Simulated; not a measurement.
BiTeBr. A set of calculations on one system.

Space group P3m1. The cell comes from a database of computed structures, not from a measurement.

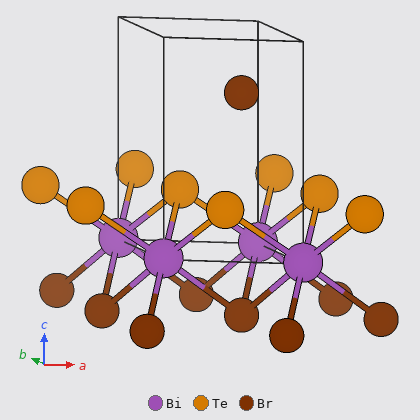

The conventional cell.

The calculation's input:

```
crystal:
  lattice:
    - [4.3096251506, 0.0, 0.0]
    - [-2.1548125753, 3.7322448612, 0.0]
    - [0.0, 0.0, 6.80777322]
  atoms:
    - { symbol: Bi, position: [0.0, 0.0, 0.00614795] }
    - { symbol: Te, position: [0.33333333, 0.66666667, 0.26093199] }
    - { symbol: Br, position: [0.66666667, 0.33333333, 0.73292006] }
basis:
  ecutwfc: 420
  fft_grid_basis: typed
kpoints:
  mp_grid: { grid: [9, 9, 4] }
hamiltonian:
  xc: pbe
  pseudopotentials: { kind: paw }
scf:
  occupations: { method: gaussian, width: 0.05 }
output:
  forces: true
  stress: true
  eigenvalues: true
  bader: true
  write_density: true
  volumetric_format: npy
  elf: true
```

Launched as:

```sh
dft run input.yaml --threads 1 --pin off --max-ram 2560MiB --backend cpu --events-out ev --progress --plain --runs-dir out
```

The picture shows the conventional cell (a = 4.31 Å, b = 4.31 Å, c = 6.81 Å, α = 90.00°, β = 90.00°, γ = 120.00°).

Level of theory: DFT PBE, scalar-relativistic, plane waves, PAW.

Core electrons are frozen (PAW), so the maps are meaningful between the atoms, not at the nuclei.

Part 1: Bonding charge

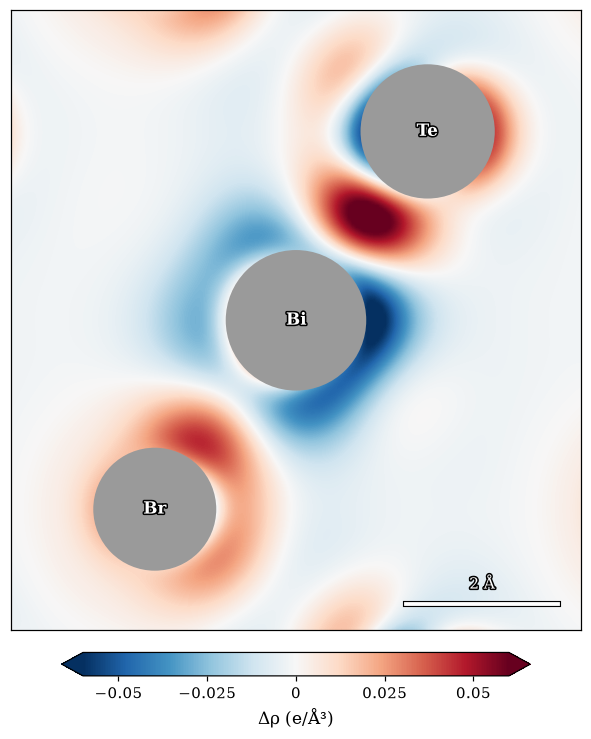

Density of the crystal less the sum of free-atom densities: a map on the (110) plane of the conventional cell, with grey discs over the atomic cores. Cores are masked to 0.9 Å (Bi), 0.9 Å (Te) and 0.8 Å (Br).

Describe the bonding charge.

Answer. Bi–Te (3.03 Å): Δρ is +0.06 e/Å³ at the midpoint.
- Bi–Br (3.11 Å): Δρ is +0.016 e/Å³ at the midpoint, so little or no bond charge builds up halfway.
- Over the whole cell, outside the masked cores, the largest gain, 0.07 e/Å³, lies 1.4 Å from a tellurium nucleus and 1.7 Å from a bismuth one, and the largest loss, 0.07 e/Å³, lies 1.1 Å from a bismuth nucleus.
- In all about 0.18 e an atom is rearranged against the free atoms.
- Bader charges: Bi +0.94, Te −0.38 and Br −0.56 e.

Part 2: One group of states

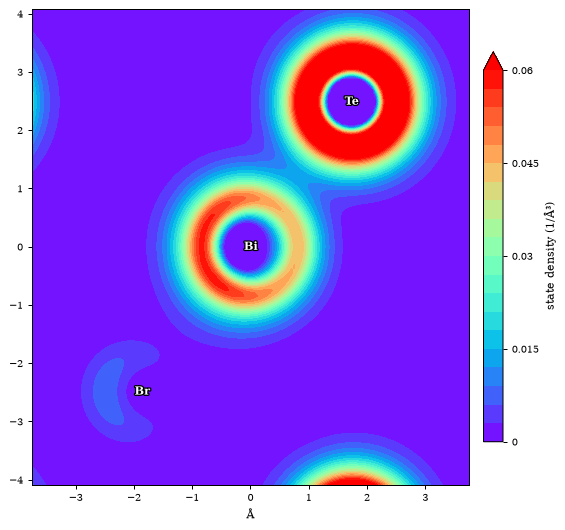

Density of the Kohn–Sham states from −9.9 to −8.0 eV about the valence-band maximum (a separate group of bands), scaled to one electron a cell: a map on the (110) plane of the conventional cell.

Which atoms and orbitals make up these states?

Answer. Projected on a minimal set of atomic orbitals (Löwdin), they are Te 5s (55 %) and Bi 6s (35 %).
- In space (atomic cells sized by Bader volumes) the density divides as Te about 60 %, Bi about 35 % and Br little.
- The group holds 2 electrons when full, in the cell of the calculation (3 atoms).

Part 3: Change of volume

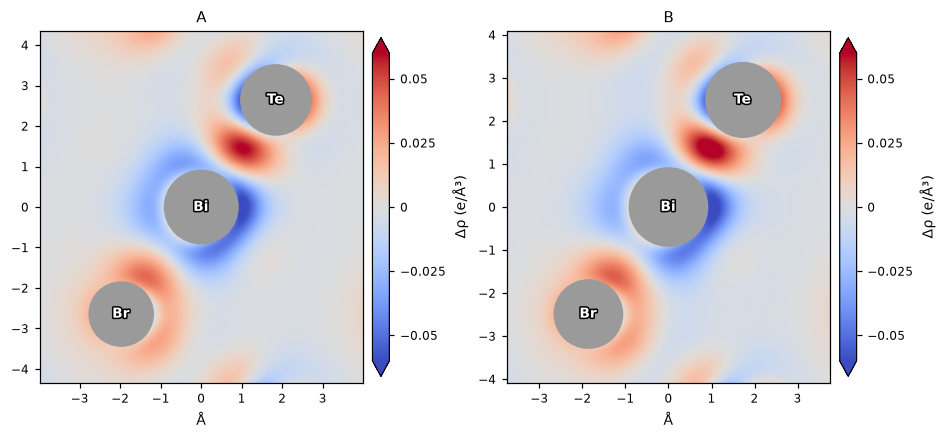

BiTeBr: deformation density on the (110) plane of the conventional cell at two volumes, with the same fractional coordinates and one colour scale. Grey discs cover the cores.

How do the two volumes compare, and how does the bonding charge respond?

Answer. A is the larger cell: A has 120 % of the volume of B.
- From B to A, Bi–Te goes from 3.03 to 3.22 Å, and Δρ at its midpoint from +0.063 to +0.056 e/Å³.
- From B to A, Bi–Br goes from 3.11 to 3.30 Å, and Δρ at its midpoint from +0.016 to +0.013 e/Å³.
- The pressure is 0.9 GPa in B and −4.2 GPa in A.
- Bader charges in B: Bi +0.94, Te −0.38 and Br −0.56 e; in A: Bi +0.92, Te −0.36 and Br −0.57 e.
- The rearranged charge is 0.18 e an atom in B and 0.20 e in A.
- The scaled cell isn't relaxed: forces reach 1.1 eV/Å.

Part 4: Moving an atom

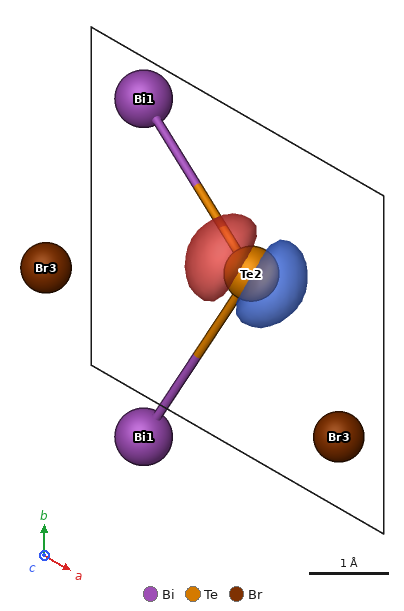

BiTeBr: one atom of the 3-atom cell (and its periodic copies) was moved a little. Density after less density before, blue at +1 and red at −1 e/Å³, seen along the c axis; cell a = 4.31 Å, b = 4.31 Å, c = 6.81 Å, α = 90.00°, β = 90.00°, γ = 120.00°. The lobes lie largely inside the PAW sphere, where the density is a smoothed one.

Which atom moved, and which way?

Answer. Te2 moved towards the blue lobe, down and to the right in the picture. In the run the shift was 0.15 Å along [1 0 0] in the axes of the cell drawn.

What restoring force does the calculation give for this move?

Answer. The force on it changes by 0.62 eV/Å along the move, against it: a stiffness of about 4.1 eV/Å² for this sublattice shift.

Part 5: Putting it together

Charge passes from Bi (Pauling electronegativity 2.02, the largest loss an atom) to Br (2.96, the largest gain), the direction that the scale predicts; the Bader charges fall short of whole formal charges, as they usually do. The two pressures give a mean stiffness −ΔP/Δln V of about 28 GPa over this range, with the atoms held at their fractional positions.

Run times: 44 s (base cell), 38 s (state densities), 49 s (scaled cell) and 88 s (moved atom), on 1 thread of Arm Neoverse N1, on a shared host.
